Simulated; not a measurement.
# Single-point calculation of CoPdO2 (part 3 of 3)

Continued. System: CoPdO2 (R-3m, 4 atoms in the cell). Method: DFT PBEsol+U, scalar-relativistic, plane waves, PAW, Ueff = 6 eV on Co atom 1 d; Ueff = 6 eV on Pd atom 2 d, spin-polarised; cutoff 420 eV, 8×8×8 k-mesh, Gaussian smearing of 0.05 eV, collinear spins. The structure derives from an entry of the Crystallography Open Database. It belongs to a series of runs on one base structure; here: ferromagnetic start, free, natural orbitals of the symmetric run filled by rank.

Geometry of the input (Å; fractional positions):
```
1.4225  0.8213  5.9600
-1.4225  0.8213  5.9600
0.0000  -1.6426  5.9600
Co 0.5000  0.5000  0.5000
Pd 0.0000  0.0000  0.0000
O  0.1121  0.1121  0.1122
O  0.8879  0.8879  0.8879
```

## Output, continued
```
  k-point 2 ↑: bands = ["-82.6702", "-69.3504", "-46.7363", "-45.7306", "-45.7074", "-35.6055", "-34.8880", "-34.8034", "-5.7360", "-4.4890", "5.3522", "6.0231", "6.7663", "7.4557", "8.2478", "8.4786", "8.7046", "9.3887", "9.9971", "10.4707", "10.7450", "11.1469", "11.5524", "12.0946", "13.5883", "14.3820", "17.7682", "22.9094", "24.6189", "27.9171", "28.1773", "28.6776"]
  k-point 149 ↓: bands = ["-80.0020", "-69.1723", "-43.6868", "-43.3125", "-43.3116", "-35.3065", "-34.6446", "-34.6446", "-6.3173", "-4.8326", "7.4746", "8.8339", "8.8974", "8.8983", "9.6328", "9.6328", "9.7243", "9.8019", "9.8019", "10.4714", "10.4729", "12.4609", "12.4610", "16.8402", "17.9233", "17.9238", "18.8524", "19.5927", "23.4002", "26.4741", "31.8754", "32.2590"]
Occupation matrices written to [file]
--- Löwdin populations: 4 sites ---
  site symbol       q [e]    m [muB]
     0     Co     15.7403     2.1864
     1     Pd     17.1789     0.2145
     2      O      6.8325    -0.1197
     3      O      6.8325    -0.1197
  spilling = 0.008844 (of n_electrons = 47.000000)
--- Occupation matrices: 2 shells (run DFT+U table (all-electron-ortho-atomic); ε = 5.69e-3) ---
  Co0 d_3D: site group D3d (-3m)
  Co0 d_3D up     Tr n = 4.6833  λ = 0.852 0.852 0.991 0.991 0.996  [2× yz 0.30 Eg(1.00) | 3× z2 0.33 Eg(0.67)]
  Co0 d_3D dn     Tr n = 2.4895  λ = 0.051 0.228 0.228 0.991 0.991  [z2 1.00 A1g(1.00) | 2× yz 0.25 Eg(1.00) | 2× x2-y2 0.25 Eg(1.00)]
  specified occupation → Co0 d_3D up: matrix, ‖Δ‖_F = 0.1711, Tr Δ = +0.1667, displaced = 0.1520, d_λ = 0.1711; orbital distance = 0.0000
  specified occupation → Co0 d_3D dn: matrix, ‖Δ‖_F = 0.3155, Tr Δ = -0.4895, displaced = 0.2447, d_λ = 0.2971; orbital distance = 0.1248
  Pd1 d_4D: site group D3d (-3m)
  Pd1 d_4D up     Tr n = 4.7003  λ = 0.772 0.975 0.975 0.989 0.989  [z2 1.00 A1g(1.00) | 2× yz 0.49 Eg(1.00) | 2× x2-y2 0.49 Eg(1.00)]
  Pd1 d_4D dn     Tr n = 4.4857  λ = 0.530 0.983 0.983 0.994 0.994  [z2 1.00 A1g(1.00) | 2× x2-y2 0.50 Eg(1.00) | 2× yz 0.50 Eg(1.00)]
  specified occupation → Pd1 d_4D up: matrix, ‖Δ‖_F = 0.2001, Tr Δ = +0.1497, displaced = 0.1233, d_λ = 0.2001; orbital distance = 0.0000
  specified occupation → Pd1 d_4D dn: matrix, ‖Δ‖_F = 1.0907, Tr Δ = -1.5357, displaced = 0.7679, d_λ = 1.0907; orbital distance = 0.7081
  Tr n, λ and their labels are of the run-group-symmetrised matrices; stabiliser: 4 of 24 elements of G0×{1,Θ} (closed), max defect 1.3e-15 at τ = 1.2e-3
```

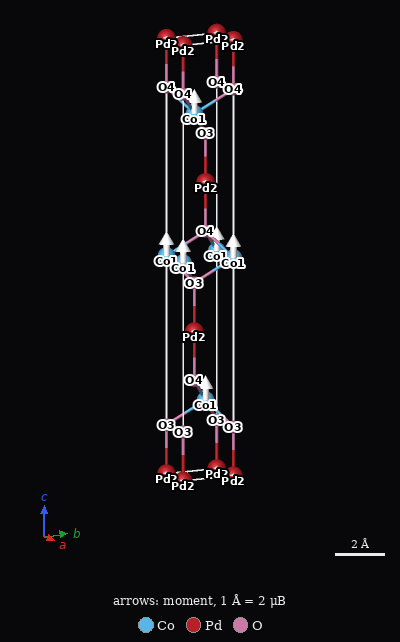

Magnetic moments of the sites as white arrows (ball-and-stick view of the cell 3 times as large as that of the calculation, set on its symmetry axes, seen slightly off an axis; atoms are numbered from 1 in the order of the input); small moments hardly show. The run is collinear, so the axis drawn is arbitrary. Site moments: Co1 (2.05 μB); Pd2 (0.19 μB); O3, O4 (−0.14 μB). They are counted near the atoms and needn't add up to the moment of the cell.

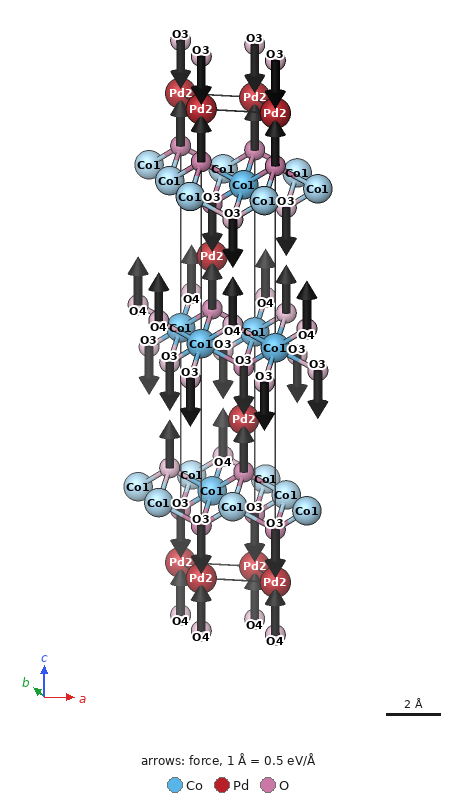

Forces on the atoms as black arrows (ball-and-stick view of the cell 3 times as large as that of the calculation, set on its symmetry axes, seen slightly off an axis; neighbours outside the cell are drawn fainter; atoms are numbered from 1 in the order of the input). The largest act on O3, O4 (0.93 eV/Å). The geometry is not a stationary point of this energy.

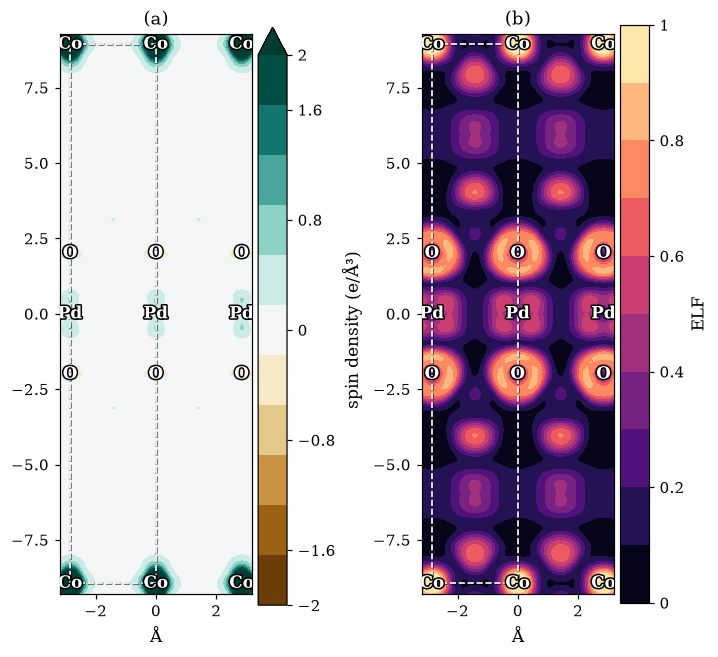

(a) spin density (up minus down); (b) ELF on the (010) plane of the conventional cell. Atoms in the plane: Co, Pd and O. Pd–O (2.01 Å): the ELF is about 0.15 at the midpoint; no shared pair; the contact is polar. The strong features right at Co and Pd lie inside the PAW spheres (semicore, d or f shells) and say nothing about bonding. The cell of the calculation (4 atoms) carries 2.2 μB net. The plotted fields are those of the smooth pseudo-waves, so they aren't physical inside the PAW spheres.

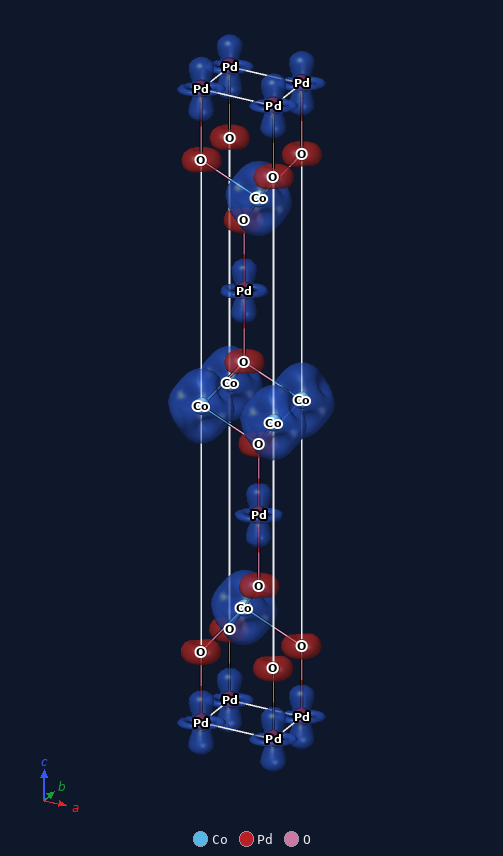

Isosurfaces of the spin density (up minus down) at +0.1 (blue) and −0.1 e/Å³ (red), seen slightly off an axis. Sticks mark near contacts. The outline is the cell set on symmetry axes. The cell of the calculation (4 atoms) carries 2.2 μB net.

Cost: the run behind this (4 atoms in its input) needed 53 s (wall time) on 2 threads of Arm Neoverse V2, with a peak memory of 0.64 GiB. Launch command: `dft run input.yaml --threads 2 --pin off --max-ram 3072MiB --backend cpu --events-out ev --progress --plain --runs-dir out`. The host was shared, and the program was a development build.
